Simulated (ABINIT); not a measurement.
# InSe (R3m) in ABINIT: further runs

One crystal, InSe, is run at these levels: LDA, PBE; tasks: single point.

Everything below comes from runs of ABINIT 10.8.3 (patched build). Logs are shortened: lines on timing, memory, paths and dates and some standing lists are left out, and cuts for length are marked. The log counts tension as positive stress, the text compression.

**Measured values to compare with.**

From “The Interaction of Hydrogen with the van der Waals Crystal γ-InSe”, 2020, pmc:7321205, for a bulk crystal of InSe at 300 K: band gap 1.25 eV.

The runs below are set against these values where they give the same quantity.

### Step 1. The structure

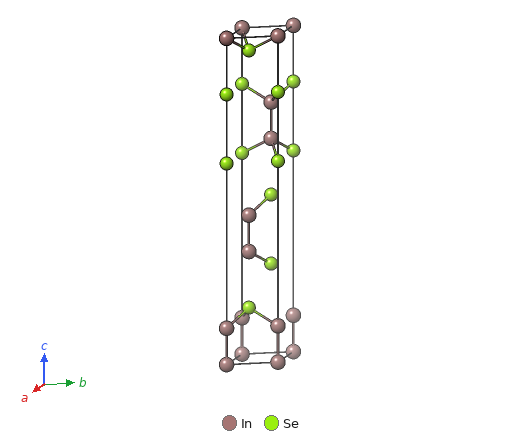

The structure, seen slightly off an axis (indium brown, selenium green).

### Step 2. Single point, LDA

Input file run.abi:

```
# Pseudopotentials
pp_dirpath "./"
pseudos "In.hgh, Se.hgh"

# Structure
acell 16.5355823142 16.5355823142 16.5355823142
rprim
     0.2285648112     0.1319619553     0.9645435031
    -0.2285648112     0.1319619553     0.9645435031
     0.0000000000    -0.2639239105     0.9645435031
ntypat 2
znucl 49 34
natom 4
typat 1 1 2 2
xcart
     0.0000000000     0.0000000000    22.4993520000
     0.0000000000     0.0000000000     0.0000000000
     0.0000000000     0.0000000000     4.3525080000
     0.0000000000     0.0000000000     9.7102200000 Angstrom

# Plane-wave basis
ecut 14.0

# k points
kptopt 1
ngkpt 6 6 6
nshiftk 1
shiftk 0.0 0.0 0.0

# Exchange and correlation
ixc 7

# Bands and occupations
nband 13
occopt 3
tsmear 0.05 eV

# SCF cycle
nstep 100
tolvrs 1.0e-10

# Output
iomode 3
prtwf 0
prteig 0
prtebands 0
prtden 1
prtvha 1
prtvclmb 1
prtpot 1
prtelf 1
```

Potentials or basis: HGH LDA.

On the command line:

```sh
$ abinit run.abi > log 2>&1
```

run.abo:

```text
.Version 10.8.3 of ABINIT
 Symmetries : space group R3 m (#160); Bravais hR (rhombohedral)
================================================================================
 Values of the parameters that define the memory need of the present run
     intxc =       0    ionmov =       0      iscf =       7    lmnmax =       6
     lnmax =       6     mgfft =      60  mpssoang =       3    mqgrid =    3001
     natom =       4  nloc_mem =       1    nspden =       1   nspinor =       1
    nsppol =       1      nsym =       6    n1xccc =       0    ntypat =       2
    occopt =       3   xclevel =       1
       mpw =        1992          nfft =      216000          nkpt =          32
================================================================================
================================================================================

--------------------------------------------------------------------------------
------------- Echo of variables that govern the present computation ------------
--------------------------------------------------------------------------------
 -outvars: echo values of preprocessed input variables --------
            acell      1.6535582314E+01  1.6535582314E+01  1.6535582314E+01 Bohr
              amu      1.14820000E+02  7.89600000E+01
             ecut      1.40000000E+01 Hartree
              ixc           7
         kptrlatt        6    0    0      0    6    0      0    0    6
          kptrlen      4.53534270E+01
            natom           4
            nband          13
            ngfft          60      60      60
             nkpt          32
            nstep         100
             nsym           6
           ntypat           2
           occopt           3
        prtebands           0
           prteig           0
           prtelf           1
           prtpot           1
         prtvclmb           1
           prtvha           1
            prtwf           0
            rprim      2.2856481120E-01  1.3196195530E-01  9.6454350310E-01
                      -2.2856481120E-01  1.3196195530E-01  9.6454350310E-01
                       0.0000000000E+00 -2.6392391050E-01  9.6454350310E-01
          spgroup         160
           tolvrs      1.00000000E-10
           tsmear      1.83746611E-03 Hartree
            typat      1  1  2  2
           xangst      8.3436304655E-17 -3.4909071547E-17  2.2499352000E+01
                       8.2897821643E-27 -7.7754714142E-10 -8.1550221515E-26
                      -1.0658040084E-17 -6.2713036087E-10  4.3525080000E+00
                      -7.9812544259E-18 -4.4197527062E-10  9.7102200000E+00
            xcart      1.5767176476E-16 -6.5968584534E-17  4.2517613290E+01
                       1.5665417934E-26 -1.4693511473E-09 -1.5410758417E-25
                      -2.0140776798E-17 -1.1851046273E-09  8.2250480808E+00
                      -1.5082385006E-17 -8.3521221589E-10  1.8349656422E+01
             xred      8.8860000053E-01  8.8860000053E-01  8.8860000087E-01
[... 153 lines left out ...]
    4       0.125578869613      0.125578869613      0.125578869613

 cartesian coordinates (angstrom) at end:
    1      0.00000000000000    -0.00000000000000    22.49935200000000
    2      0.00000000000000    -0.00000000077755    -0.00000000000000
    3     -0.00000000000000    -0.00000000062713     4.35250800000000
    4     -0.00000000000000    -0.00000000044198     9.71022000000000

 cartesian forces (hartree/bohr) at end:
    1     -0.00000000000000     0.00000000000000     0.00380689386969
    2      0.00000000000000    -0.00000000000000    -0.00351754026223
    3      0.00000000000000     0.00000000000000     0.00758427967809
    4      0.00000000000000    -0.00000000000000    -0.00787363328554
 frms,max,avg= 3.4926223E-03 7.8736333E-03   0.000E+00  0.000E+00 -1.308E-09 h/b

 cartesian forces (eV/Angstrom) at end:
    1     -0.00000000000000     0.00000000000000     0.19575835357508
    2      0.00000000000000    -0.00000000000000    -0.18087919283786
    3      0.00000000000000     0.00000000000000     0.38999934163036
    4      0.00000000000000    -0.00000000000000    -0.40487850236759
 frms,max,avg= 1.7959786E-01 4.0487850E-01   0.000E+00  0.000E+00 -6.728E-08 e/A
 length scales= 16.535582314200 16.535582314200 16.535582314200 bohr
              =  8.750253323749  8.750253323749  8.750253323749 angstroms
 Fermi (or HOMO) energy (hartree) =   0.06916   Average Vxc (hartree)=  -0.29489
 Eigenvalues (hartree) for nkpt=  32  k points:
 kpt#   1, nband= 13, wtk=  0.00463, kpt=  0.0000  0.0000  0.0000 (reduced coord)
  -0.44011   -0.42826   -0.17117   -0.06722    0.00499    0.01382    0.01382    0.01762
   0.01762    0.12562    0.13438    0.22352    0.22352
      occupation numbers for kpt#   1
   2.00000    2.00000    2.00000    2.00000    2.00000    2.00000    2.00000    2.00000
   2.00000    0.00000    0.00000    0.00000    0.00000
 prteigrs : prtvol=0 or 1, do not print more k-points.

--- !EnergyTerms
iteration_state     : {dtset: 1, }
comment             : Components of total free energy in Hartree
kinetic             :  7.96845855726962E+00
hartree             :  3.51331446425111E+00
xc                  : -5.51688500124256E+00
Ewald energy        : -2.01047608421946E+01
psp_core            :  1.23454890939300E+00
local_psp           : -1.25562862997168E+01
non_local_psp       :  2.29621120326846E+00
internal            : -2.31653990089718E+01
'-kT*entropy'       : -5.27170043678960E-06
total_energy        : -2.31654042806722E+01
total_energy_eV     : -6.30362763425673E+02
band_energy         : -2.46436506868938E+00
...

 Cartesian components of stress tensor (hartree/bohr^3)
  sigma(1 1)=  1.90750871E-04  sigma(3 2)= -6.06520813E-14
  sigma(2 2)=  1.90750871E-04  sigma(3 1)=  0.00000000E+00
  sigma(3 3)=  2.47896477E-04  sigma(2 1)=  0.00000000E+00

-Cartesian components of stress tensor (GPa)         [Pressure= -6.1725E+00 GPa]
- sigma(1 1)=  5.61208438E+00  sigma(3 2)= -1.78444584E-09
- sigma(2 2)=  5.61208438E+00  sigma(3 1)=  0.00000000E+00
- sigma(3 3)=  7.29336615E+00  sigma(2 1)=  0.00000000E+00

== END DATASET(S) ==============================================================
================================================================================

 -outvars: echo values of variables after computation  --------
            acell      1.6535582314E+01  1.6535582314E+01  1.6535582314E+01 Bohr
           etotal     -2.3165404281E+01
            fcart     -3.0851687061E-19  9.3679156215E-19  3.8068938697E-03
                       6.0442089765E-21 -2.8165120277E-19 -3.5175402622E-03
                       2.2373949755E-19  8.2229935193E-19  7.5842796781E-03
                       7.8733164077E-20 -1.4774397113E-18 -7.8736332855E-03
            rprim      2.2856481120E-01  1.3196195530E-01  9.6454350310E-01
                      -2.2856481120E-01  1.3196195530E-01  9.6454350310E-01
                       0.0000000000E+00 -2.6392391050E-01  9.6454350310E-01
           strten      1.9075087092E-04  1.9075087111E-04  2.4789647666E-04
                      -6.0652081296E-14  0.0000000000E+00  0.0000000000E+00
           xangst      8.3436304655E-17 -3.4909071547E-17  2.2499352000E+01
                       8.2897821643E-27 -7.7754714142E-10 -8.1550221515E-26
                      -1.0658040084E-17 -6.2713036087E-10  4.3525080000E+00
                      -7.9812544259E-18 -4.4197527062E-10  9.7102200000E+00
             xred      8.8860000053E-01  8.8860000053E-01  8.8860000087E-01
                      -1.1222926292E-10 -1.1222926292E-10  2.2445852584E-10
                       1.7190000001E-01  1.7190000001E-01  1.7190000035E-01
                       3.8350000016E-01  3.8350000016E-01  3.8350000050E-01
 Calculation completed.
```

Run time: 1.7 min. Hardware: 1 thread of Arm Neoverse V1, shared host; peak memory 0.11 GiB.

What came out:

```
Free energy                                           : -630.3628 eV
Largest force                                         : 0.405 eV/Å
Band gap on the k mesh                                : 0.34 eV, direct
Valence electrons inside the program's atomic spheres : In 0.65; Se 3.26, 3.25
```

Forces in eV/Å, atoms in the order of the input:
```
In   0.000  0.000  0.196
In   0.000  0.000 -0.181
Se   0.000  0.000  0.390
Se   0.000  0.000 -0.405
```

Axes a, b and c in the maps are those of the conventional cell.

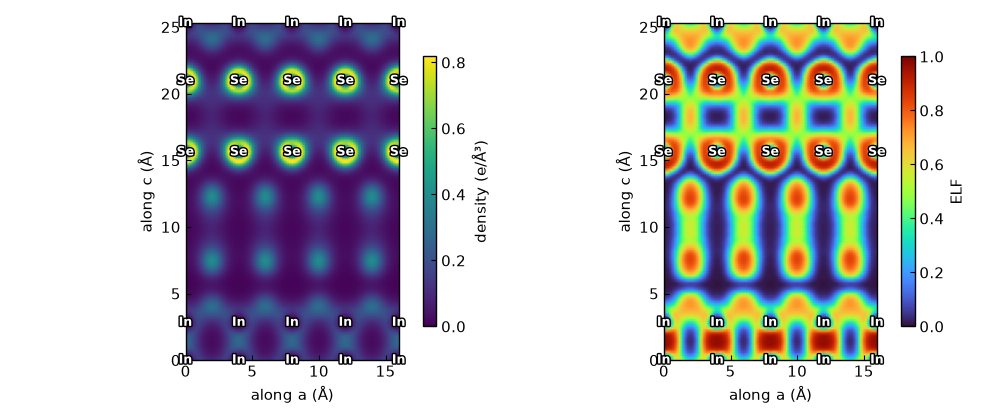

Density (left) and ELF (right) in the ac plane at y = 0.000 (fractional), which holds In and Se. Only atoms in the plane are labelled. Both are smooth PAW fields of the valence electrons: close to the nuclei they are not physical.

The highest ELF values outside the cores: 0.97 on the In–In line, 1.2 Å from In; 0.92 beside Se, off the lines to its neighbours, 0.9 Å from Se; 0.88 on the Se–In line, 0.9 Å from Se.

Caveat: the cutoff is too short for stress, so the log's stress isn't used; spin-orbit coupling is left out, which moves the levels of the heavy elements; HGH potentials are hard and often keep d shells in the core, so these values are rough. A k mesh can miss the band edges.

### Step 3. Single point, PBE, spin-orbit coupling, no magnetisation

Input file run.abi:

```
pp_dirpath "./"
pseudos "In.GGA_PBE-JTH_sp.xml, Se.GGA_PBE-JTH.xml"

acell 3*1.0
rprim
     3.7794522493     2.1820677735    15.9492884918
    -3.7794522493     2.1820677735    15.9492884918
     0.0000000000    -4.3641355471    15.9492884918
ntypat 2
znucl 49 34
natom 4
typat 1 1 2 2
xred
     0.8886000000     0.8886000000     0.8886000000
     0.0000000000     0.0000000000     0.0000000000
     0.1719000000     0.1719000000     0.1719000000
     0.3835000000     0.3835000000     0.3835000000

ecut 10.0
pawecutdg 20.0
pawovlp 30

kptopt 4
ngkpt 6 6 6
nshiftk 1
shiftk 0.0 0.0 0.0

ixc 11

nband 26
occopt 3
tsmear 0.05 eV

nspinor 2
nspden 1
pawspnorb 1

nstep 100
tolvrs 1.0e-9

iomode 3
prtwf 0
prtden 0
prteig 0
prtebands 0
enunit 1
prtvol 2
```

Potentials or basis: JTH PAW PBE v2.0 sp.

On the command line:

```sh
$ abinit run.abi > log 2>&1
```

It took 8.6 min on 1 thread of Arm Neoverse V1, shared host; peak memory 0.31 GiB.

It converged, with:

| Quantity | Value |
| --- | --- |
| Free energy | -635.9884 eV |
| Largest force | 0.594 eV/Å |
| Band gap on the k mesh | 0.44 eV, direct |

Forces on the atoms (eV/Å):
```
In   0.000  0.000  0.594
In   0.000  0.000 -0.576
Se   0.000  0.000 -0.445
Se   0.000  0.000  0.428
```

Levels at points of the mesh, in eV from the valence-band top:
```tsv
k point	band 14	band 15	band 16	band 17	band 18	band 19	band 20	band 21	band 22	band 23
(0.00, 0.00, 0.00)	-1.36	-1.22	-1.22	-1.12	-1.12	1.69	1.69	2.06	2.06	4.19
(0.50, 0.00, 0.00)	-2.41	-2.25	-2.25	-1.69	-1.69	1.18	1.18	1.95	1.95	3.60
(0.50, 0.50, 0.00)	-2.52	-2.14	-2.14	-1.52	-1.52	1.16	1.16	1.95	1.95	3.26
(0.50, 0.50, 0.50)	-1.28	-1.05	-1.05	0.00	0.00	0.44	0.44	2.13	2.13	4.10
```

Caveat: the cutoff is too short for stress, so the log's stress isn't used; this set keeps more shells in the core, which shifts pressures and gaps; the atomic spheres overlap.

### Step 4. Single point, PBE, spin-orbit coupling, no magnetisation

Input file run.abi:

```
# Pseudopotentials
pp_dirpath "./"
pseudos "In.GGA_PBE-JTH.xml, Se.GGA_PBE-JTH.xml"

# Structure
acell 16.5355823142 16.5355823142 16.5355823142
rprim
     0.2285648112     0.1319619553     0.9645435031
    -0.2285648112     0.1319619553     0.9645435031
     0.0000000000    -0.2639239105     0.9645435031
ntypat 2
znucl 49 34
natom 4
typat 1 1 2 2
xred
     0.8886000000     0.8886000000     0.8886000000
     0.0000000000     0.0000000000     0.0000000000
     0.1719000000     0.1719000000     0.1719000000
     0.3835000000     0.3835000000     0.3835000000

# Plane-wave basis
ecut 16.0
pawecutdg 32.0

# k points
kptopt 4
ngkpt 6 6 6
nshiftk 1
shiftk 0.0 0.0 0.0

# Exchange and correlation
ixc 11

# Bands and occupations
nband 46
occopt 3
tsmear 0.00183747

# Spin
nspinor 2
nspden 1
pawspnorb 1

# SCF cycle
nstep 100
tolvrs 1.0e-9

# Output
iomode 3
prtwf 0
prteig 0
prtebands 0
enunit 1
prtden 1
prtvha 1
prtvclmb 1
prtpot 1
```

Potentials or basis: JTH PAW PBE v2.0.

On the command line:

```sh
$ mpirun --bind-to none -np 4 abinit run.abi > log 2>&1
```

run.abo:

```text
.Version 10.8.3 of ABINIT
 Symmetries : space group R3 (#146); Bravais hR (rhombohedral)
================================================================================
 Values of the parameters that define the memory need of the present run
     intxc =       0    ionmov =       0      iscf =      17    lmnmax =      18
     lnmax =       6     mgfft =      60  mpssoang =       3    mqgrid =    3001
     natom =       4  nloc_mem =       2    nspden =       1   nspinor =       2
    nsppol =       1      nsym =       3    n1xccc =       1    ntypat =       2
    occopt =       3   xclevel =       2
       mpw =        2424          nfft =      216000          nkpt =          76
Pmy_natom=         1
 PAW method is used; the additional fine FFT grid is defined by:
   mgfftf=        90    nfftf =    729000
================================================================================
================================================================================
[... 284 lines left out ...]
================================================================================

 -outvars: echo values of variables after computation  --------
            acell      1.6535582314E+01  1.6535582314E+01  1.6535582314E+01 Bohr
           etotal     -1.3530671744E+02
            fcart      1.5997991494E-18  1.2675519109E-18  7.3208004083E-03
                      -2.8758928748E-18 -1.3383480775E-18 -7.1159821281E-03
                       7.0530384486E-19 -6.0353986235E-19 -5.1223616193E-03
                       5.7078988061E-19  6.7433602897E-19  4.9175433391E-03
            rprim      2.2856481120E-01  1.3196195530E-01  9.6454350310E-01
                      -2.2856481120E-01  1.3196195530E-01  9.6454350310E-01
                       0.0000000000E+00 -2.6392391050E-01  9.6454350310E-01
           strten     -9.1876754888E-05 -9.1876754170E-05 -4.7706803155E-05
                      -2.3652030469E-13  0.0000000000E+00  0.0000000000E+00
           xangst     -2.2728615750E-17  7.7754718341E-10  2.2499351984E+01
                       0.0000000000E+00  0.0000000000E+00  0.0000000000E+00
                       2.6997760039E-17  1.5041677894E-10  4.3525079969E+00
                      -1.5492483378E-16  3.3557200399E-10  9.7102199930E+00
             xred      8.8860000000E-01  8.8860000000E-01  8.8860000000E-01
                       0.0000000000E+00  0.0000000000E+00  0.0000000000E+00
                       1.7190000000E-01  1.7190000000E-01  1.7190000000E-01
                       3.8350000000E-01  3.8350000000E-01  3.8350000000E-01
 Calculation completed.
```

It took 9.1 min on 4 MPI ranks of Arm Neoverse V1, shared host; peak memory 1.5 GiB.

What came out:

| Item | Value |
| --- | --- |
| Free energy | -3681.8833 eV |
| Largest force | 0.376 eV/Å |
| Band gap on the k mesh | 0.40 eV, direct |
| Valence electrons inside the program's atomic spheres | In 11.18; Se 3.95 |

Forces on the atoms (eV/Å):
```
In   0.000  0.000  0.376
In   0.000  0.000 -0.366
Se   0.000  0.000 -0.263
Se   0.000  0.000  0.253
```

Levels at points of the mesh, in eV from the valence-band top:
| k point | band 34 | band 35 | band 36 | band 37 | band 38 | band 39 | band 40 | band 41 | band 42 | band 43 |
| --- | --- | --- | --- | --- | --- | --- | --- | --- | --- | --- |
| (0.00, 0.00, 0.00) | -1.34 | -1.20 | -1.20 | -1.10 | -1.10 | 1.65 | 1.65 | 2.06 | 2.06 | 4.16 |
| (0.50, 0.00, 0.00) | -2.38 | -2.23 | -2.23 | -1.68 | -1.68 | 1.19 | 1.19 | 1.93 | 1.93 | 3.60 |
| (0.50, 0.50, 0.00) | -2.50 | -2.10 | -2.10 | -1.51 | -1.51 | 1.15 | 1.15 | 1.95 | 1.95 | 3.26 |
| (0.50, 0.50, 0.50) | -1.27 | -1.03 | -1.03 | 0.00 | 0.00 | 0.40 | 0.40 | 2.11 | 2.11 | 4.08 |

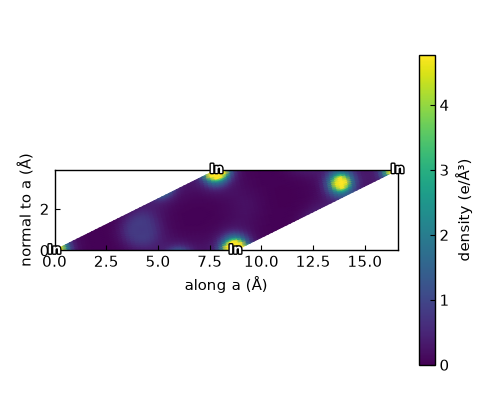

Electron density as the program wrote it (valence pseudo-density with compensation charges) in the ac plane at y = 0.000 (fractional), which holds In.

Caveat: the cutoff is too short for stress, so the log's stress isn't used. A k mesh can miss the band edges.

### Step 5. How close it comes

Step 3. Measured gap of InSe: 1.25 eV (300 K; “The Interaction of Hydrogen with the van der Waals Crystal γ-InSe”, 2020, pmc:7321205). This calculation gives 0.44 eV (-0.81 eV). The value is that of PBE on a finite k mesh, which can miss the band edges, without temperature or zero-point motion. Semilocal functionals fall short of measured gaps as a rule.
